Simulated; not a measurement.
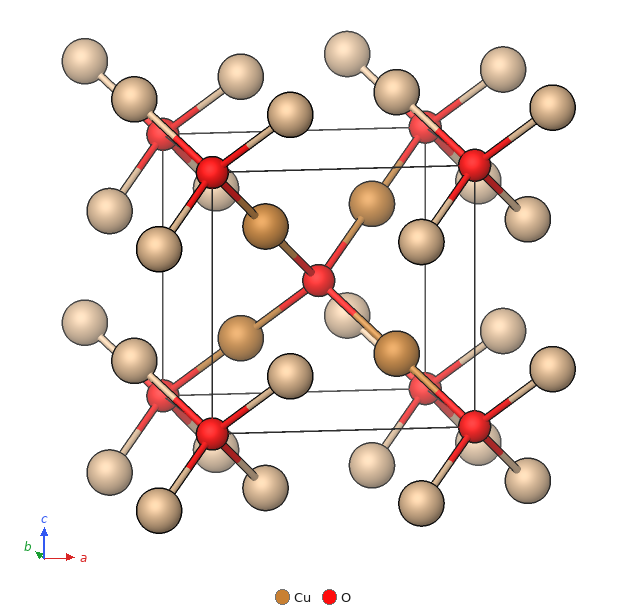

Ball-and-stick drawing of the structure, looking slightly off an axis. Thin lines show the unit cell, with boundary atoms drawn in all their periodic places. Bonded atoms from the next cells complete the picture, in fainter colours.

Cu2O, a = 4.246 Å, b = 4.246 Å, c = 4.204 Å, α = 90.00°, β = 90.00°, γ = 90.00°. Strictly the space group is P4_2/nnm (No. 134, within 0.01 Å). It is a distorted form of a primitive cubic structure, space group Pn-3m (No. 224) within 0.25 Å: cuprite (Cu₂O) type. The model was built from a structure listed in the Materials Project. The cell was then strained or its atoms displaced on purpose. The program was used for an electronic-structure calculation on it.

This one geometry was computed with an electronic-structure code (DFT, plane waves, PAW) at three levels of theory: r2SCAN, HSE06 and PBE. It was relaxed with r2SCAN and then strained.

### Which level gives the highest pressure at this volume, and what does that say about its equilibrium volume?

Highest: PBE (5.8 GPa), which points to the largest equilibrium volume. Lowest, with the smallest volume: r2SCAN (1.3 GPa). Levels within 0.5 GPa of each other can't be told apart.

### How does the band gap change with the level of theory?

PBE: a gap of 0.56 eV, direct; r2SCAN: a gap of 0.80 eV, direct; HSE06: a gap of 2.04 eV, direct.

### Collect the results in a table.

| level | cutoff (eV) | k-mesh of the run's cell | gap (eV) | pressure (GPa) |
| --- | --- | --- | --- | --- |
| r2SCAN | 500 | 6×6×6 | 0.80 | 1.3 |
| HSE06 | 420 | 4×4×4 | 2.04 | 4.4 |
| PBE | 420 | 6×6×6 | 0.56 | 5.8 |

Gaps are taken on the k-mesh, the band path or extra points of each run.

Wall time of the runs with 6 atoms in the input: PBE single point, 3.6 s on 2 threads; r2SCAN single point, 7.6 s on 2 threads; HSE06 single point, 38 s on one NVIDIA H100 GPU, with 2 threads. They ran on 2 threads of AMD EPYC 7R13 (Zen 3), plus one NVIDIA H100 GPU for one of the runs. The times give a sense of scale, and aren't a controlled comparison. The hosts were shared, so the times are rough. The program was a development build.
